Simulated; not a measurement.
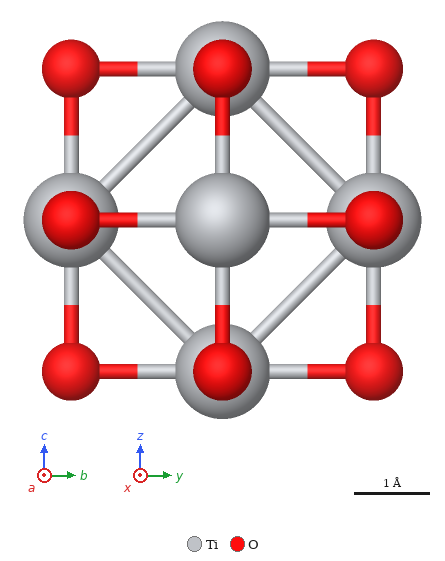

Solid TiO (Pm-3m): the cell is strained along y alone, with the atoms kept at their fractional coordinates. x, y and z are the Cartesian axes of the input. The picture shows the reference cell. The picture is a ball-and-stick view of the cell of the calculation, repeated 2 × 1 × 1 with one cell outlined, seen along the a axis.

Method: DFT PBEsol, scalar-relativistic, plane waves, PAW. (plane-wave cutoff 420 eV; k-point mesh 12 × 12 × 12; occupations gaussian; smearing width 0.15 eV; no spin polarisation). Energies (free energies at the smearing named) are counted from the relaxed crystal.

Input file:
```yaml
crystal:
  lattice:
    - [4.0335084229, 0.0, 0.0]
    - [0.0, 4.0335084229, 0.0]
    - [0.0, 0.0, 4.0335084229]
  atoms:
    - { symbol: Ti, position: [0.5, 0.5, 0.0] }
    - { symbol: Ti, position: [0.0, 0.5, 0.5] }
    - { symbol: Ti, position: [0.5, 0.0, 0.5] }
    - { symbol: O, position: [0.0, 0.5, 0.0] }
    - { symbol: O, position: [0.5, 0.0, 0.0] }
    - { symbol: O, position: [0.0, 0.0, 0.5] }
basis:
  ecutwfc: 420
kpoints:
  mp_grid: { grid: [12, 12, 12] }
hamiltonian:
  xc: pbesol
scf:
  occupations: { method: gaussian, width: 0.15 }
output:
  forces: true
  stress: true
  eigenvalues: true
  write_density: true
  write_potential: true
  elf: true
  volumetric_format: npy
```

Run as
```bash
dft run input.yaml --threads 1 --pin off --max-ram 2560MiB --backend cpu --events-out ev --progress --plain --runs-dir out
```

Give the energy at each point (the strain: −0.1500, −0.1125, −0.0750, 0.0000, 0.0375, 0.1125, 0.1500).

Answer.
```csv
strain,E − E(ref) (meV/atom)
−0.1500,560
−0.1125,254
−0.0750,90
0.0000,0
0.0375,14
0.1125,106
0.1500,173
```

Of the computed points the lowest is at the strain 0.00, 0 meV/atom. The end points stand at 560 meV/atom (−0.15) and 173 meV/atom (0.15). The distortion takes the space group from Pm-3m to P4/mmm. At the strain −0.15 the cell of the drawing goes b 4.034 → 3.428 Å.

Timing: 7 of the runs behind this (PBEsol single point; inputs of 6 atoms) took 22 to 49 s of wall time each (median 41 s), on one thread of Intel Xeon at 2.5 GHz (Skylake/Cascade Lake). The hosts were shared with other jobs. The program was a development build.
